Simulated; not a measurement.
The input:

```
crystal:
  lattice:
    - [7.1747300941, 0.0, 0.0]
    - [0.0, 6.3274197438, 0.0]
    - [0.0, 0.0, 22.7432884619]
  atoms:
    - { symbol: O, position: [0.25, 0.5267463569, 0.351752123] }
    - { symbol: O, position: [0.75, 0.5267463569, 0.351752123] }
    - { symbol: O, position: [0.0, 0.9554113501, 0.3654114846] }
    - { symbol: O, position: [0.5, 0.9554113501, 0.3654114846] }
    - { symbol: Hf, position: [0.25, 0.8214384713, 0.3910648641] }
    - { symbol: Hf, position: [0.75, 0.8214384713, 0.3910648641] }
    - { symbol: Hf, position: [0.0, 0.3214384713, 0.3910648641] }
    - { symbol: Hf, position: [0.5, 0.3214384713, 0.3910648641] }
    - { symbol: O, position: [0.25, 0.1874655926, 0.4167182435] }
    - { symbol: O, position: [0.75, 0.1874655926, 0.4167182435] }
    - { symbol: O, position: [0.0, 0.6161305858, 0.4303776051] }
    - { symbol: O, position: [0.5, 0.6161305858, 0.4303776051] }
    - { symbol: O, position: [0.25, 0.8434514572, 0.4805164609] }
    - { symbol: O, position: [0.75, 0.8434514572, 0.4805164609] }
    - { symbol: O, position: [0.0, 0.2767261937, 0.4865781703] }
    - { symbol: O, position: [0.5, 0.2767261937, 0.4865781703] }
    - { symbol: Hf, position: [0.25, 0.1442603011, 0.514764389] }
    - { symbol: Hf, position: [0.75, 0.1442603011, 0.514764389] }
    - { symbol: Hf, position: [0.0, 0.6576223277, 0.5198942464] }
    - { symbol: Hf, position: [0.5, 0.6576223277, 0.5198942464] }
    - { symbol: O, position: [0.25, 0.4994792067, 0.5469170312] }
    - { symbol: O, position: [0.75, 0.4994792067, 0.5469170312] }
    - { symbol: O, position: [0.0, 0.9589341336, 0.5562196122] }
    - { symbol: O, position: [0.5, 0.9589341336, 0.5562196122] }
    - { symbol: O, position: [0.5, 0.9589341336, 0.647235474], spin: 2.0 }
basis:
  ecutwfc: 420
kpoints:
  mp_grid: { grid: [2, 3, 1] }
hamiltonian:
  xc: pbe
  dispersion: d3bj
scf:
  occupations: { method: gaussian, width: 0.05 }
output:
  forces: true
  eigenvalues: true
  populations: true
  write_density: true
  write_potential: true
  elf: true
  volumetric_format: npy
magnetization:
  spin_polarized: true
relax:
  adjacent_minimum: "off"
  f_tol: 0.04
  max_steps: 100
  constraints: [{ sites: [0, 1, 2, 3, 4, 5, 6, 7, 8, 9, 10, 11] }]
efield:
  axis: 3
  dipole_correction: true
  ramp_width: 0.04
```

Launched with:
```bash
dft run input.yaml --threads 8 --pin off --max-ram 20480MiB --backend cpu --events-out ev --progress --plain --runs-dir out
```

What does the potential across the slab give for the band edges against vacuum?

From the vacuum level at the right face the ionisation potential is 7.05 eV and the electron affinity 6.66 eV; at the left face they are 6.29 and 5.90 eV. The slab's gap, their difference before rounding, is 0.39 eV. The vacuum level is 0.76 eV higher at the right than at the left, so the slab carries a dipole along its normal; the ramp in the vacuum, at or near the edge of the plot, is the dipole correction that keeps each side flat. The outermost atoms are 6.0 Å apart, which leaves 16.7 Å of vacuum in a cell 22.7 Å high.

Spin-orbit coupling is left out, which matters for Hf.

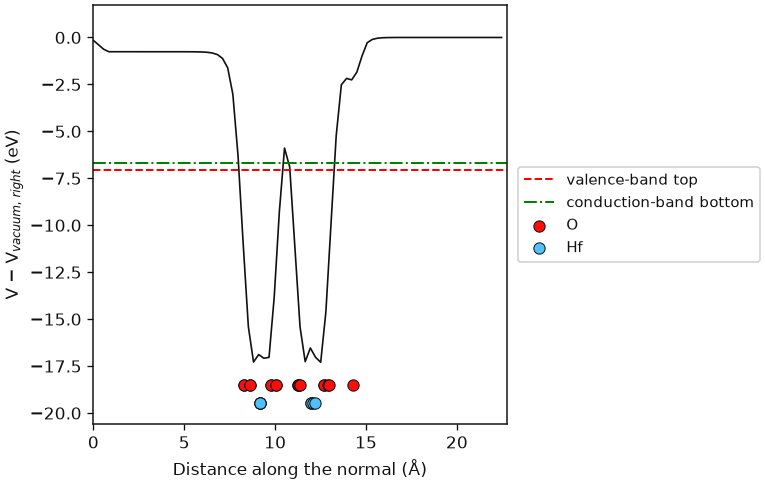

Plane-averaged electrostatic potential energy of an electron across the slab; circles at the bottom mark the heights of the atoms (positions after relaxation).

The PBE+D3(BJ) relaxation behind this (25 atoms in its input) took 4.7 min of wall time on 8 threads of Intel Xeon 6975P-C (Granite Rapids), with a peak memory of 5.5 GiB. The host was shared, and the program was a development build.
